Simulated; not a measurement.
Cell and atoms:

Space group R3m:H (No. 160). a = 3.930 Å, b = 3.930 Å, c = 19.260 Å, α = 90.00°, β = 90.00°, γ = 120.00°
```json
{"atom": "Ga", "site": "3a", "symmetry": "3m", "x": "0.0000", "y": "0.0000", "z": "0.0024"}
{"atom": "Ga", "site": "3a", "symmetry": "3m", "x": "0.3333", "y": "0.6667", "z": "0.1642"}
{"atom": "P", "site": "3a", "symmetry": "3m", "x": "0.3333", "y": "0.6667", "z": "0.0416"}
{"atom": "As", "site": "3a", "symmetry": "3m", "x": "0.6667", "y": "0.3333", "z": "0.2085"}
```

> Give a crystallographic description of this input.

The structure is one of Ga$_{2}$AsP. Its lattice is rhombohedral (trigonal R), its space group R3m (No. 160). The cell has 12 atoms, namely 6 Ga, 3 As, 3 P. The neighbours of P are four Ga in a tetrahedral arrangement at 2.36 to 2.39 Å. Each As atom has four Ga in a tetrahedral arrangement at 2.42 to 2.45 Å around it. Ga takes two kinds of site: 3a with three P and one As in a tetrahedral arrangement (2.39 Å to P, 2.45 Å to As); 3a with three As and one P in a tetrahedral arrangement (2.42 Å to As, 2.36 Å to P). The bonds build a three-dimensional framework.

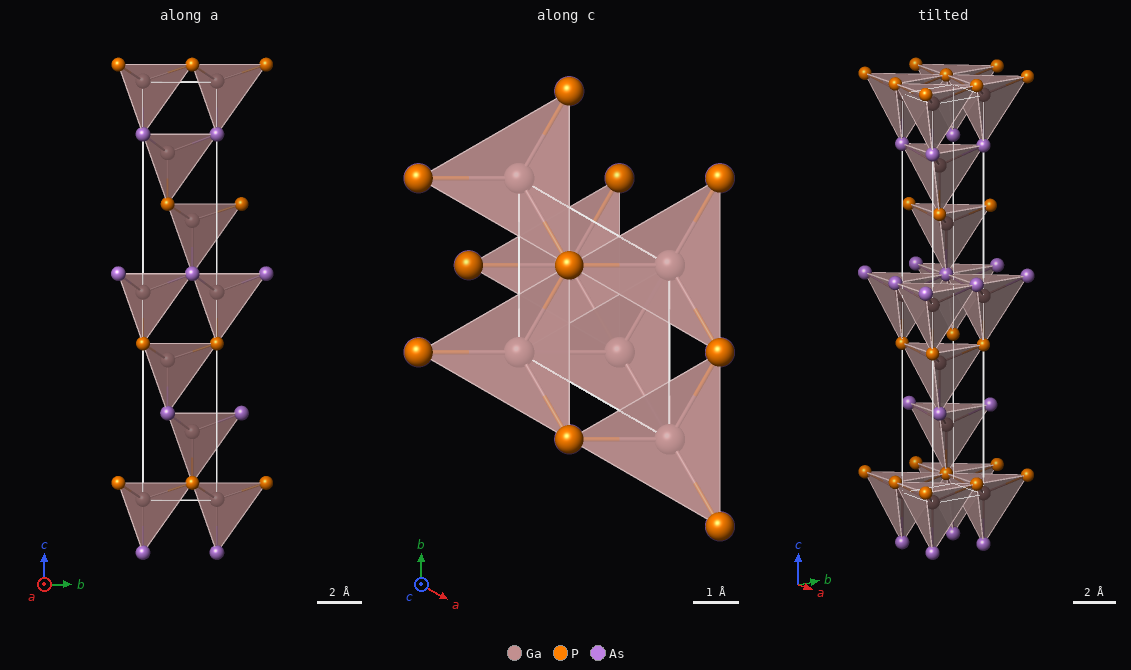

Drawn in the polyhedral manner and seen along the a axis, along the c axis and slightly off an axis. Lines trace the edges of the conventional unit cell. A few atoms beyond the faces are included. Colours: gallium pink, arsenic purple, phosphorus orange.

The cell started as a structure listed in the Materials Project. Earlier steps of the study may have refined or changed the cell and positions. The program was used for an electronic-structure calculation on it.

Run time: the run behind this (4 atoms in its input) needed 10 min (wall time) on 2 threads of Intel Xeon Platinum 8488C (Sapphire Rapids), with a peak memory of 1.1 GiB. Launch command: `dft run input.yaml --threads 2 --pin off --max-ram 3686MiB --backend cpu --events-out ev --progress --plain --runs-dir out`. The host was shared, and the program was a development build.
